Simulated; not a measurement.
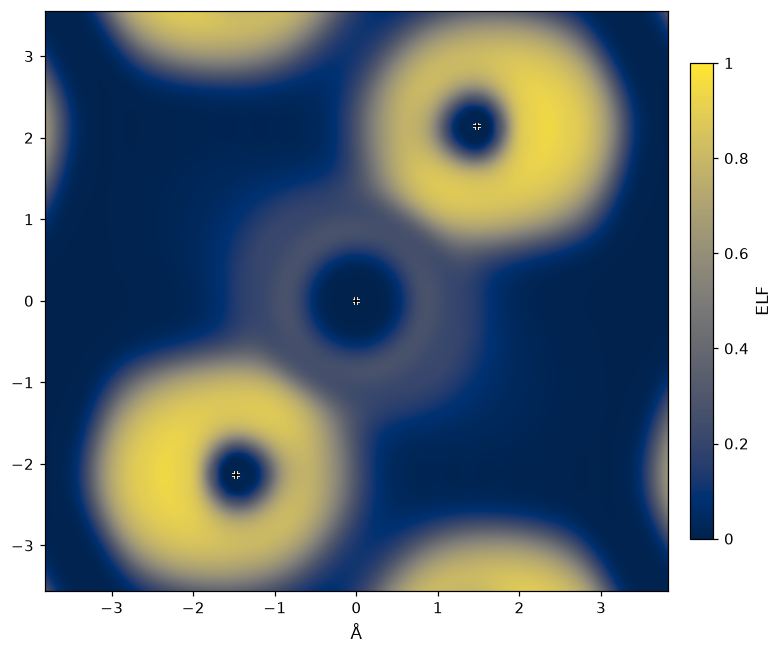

The ELF on a plane through atoms (crosses mark nuclei in the plane).

Method: DFT PBE, scalar-relativistic, plane waves, PAW.

Candidates:
A. In₂Au, a = 6.76 Å, b = 6.76 Å, c = 6.76 Å, α = 90.00°, β = 90.00°, γ = 90.00°. Space group Fm-3m; changed on purpose from its base cell (volume × 1.03); computed without spin polarisation.
B. SnS₂, a = 3.70 Å, b = 3.70 Å, c = 6.94 Å, α = 90.00°, β = 90.00°, γ = 120.00°. Space group P-3m1.
C. WS₂, a = 3.19 Å, b = 3.19 Å, c = 14.81 Å, α = 90.00°, β = 90.00°, γ = 120.00°. Space group P6₃/mmc.

Q: Which candidate gave the map?

A: Candidate B: SnS₂ on the (110) plane of the conventional cell, which holds Sn and S. Sn–S (2.60 Å): the ELF peaks at about 0.85 in the valence shell of S, 0.8 Å from its nucleus, and is about 0.55 at the midpoint.

Wall-clock times: PBE single point (3 atoms), 8.8 s on one thread; PBE cell relaxation (2 runs, 3 to 6 atoms), 31 to 43 s each on 2 to 4 threads. They ran on Arm Neoverse V2. This isn't a like-for-like benchmark. The hosts were shared with other jobs. The program was a development build.
